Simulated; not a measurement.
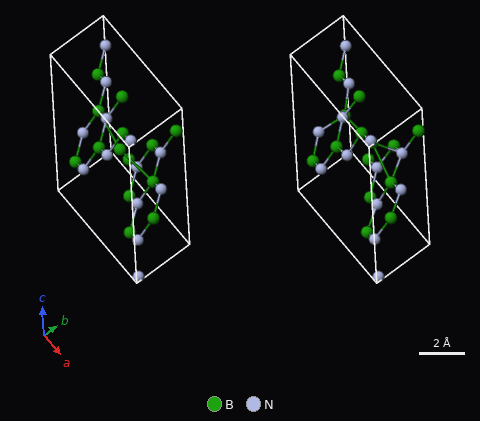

Two geometries of a defect cell of composition B13N12, drawn at one scale. One is the start of a relaxation, the other its converged end. Style: ball-and-stick. Shown: the cell of the calculation (origin shifted), slightly off an axis.

All numbers below come from an electronic-structure code, DFT PBE+D3(BJ), scalar-relativistic, plane waves, PAW. Settings: plane-wave cutoff 420 eV; k-point mesh 2 × 2 × 2; occupations gaussian; smearing width 0.02 eV; mesh shifted by (0.5, 0.5, 0.5); collinear spin; atoms relaxed in a fixed cell; force threshold 0.02 eV/Å; at most 60 steps.

Q: Which of the two is the end point?

A: The right one is the relaxed one. Case: B interstitial, charge +0, atoms relaxed. The atom that moves furthest is a B atom (0.65 Å along [2 3 2]). Largest moves by element: B 0.65 Å, N 0.20 Å. The cell doesn't change. Among the contacts that change: B–B 2.066 → 2.767 Å, B–N 1.934 → 2.470 Å, B–B 2.239 → 2.767 Å, B–B 2.641 → 2.160 Å. New near contacts form, among them: B–N (1.93 → 1.50 Å). Bond angles that change, for instance: N–B–B 67.2° → 98.2°, N–B–B 75.2° → 98.2°, N–B–B 99.0° → 112.8°. The energy falls by 2.294 eV per cell of the calculation in 12 accepted moves (16 points after the start). Largest force component: 2.1 eV/Å at the start, 0.012 eV/Å at the end. The line search rejected the trial steps at points 5, 8, 11 of the run, counted from 0. 1 step only repeated the SCF at the same geometry. Cost: 48 s on 4 threads of Intel(R) Xeon(R) 6975P-C (Granite Rapids), on a shared host, peak memory 0.73 GiB.

Limits of the set-up: the periodic images lie only 6.6 Å apart, so the values are limited by the cell's size.
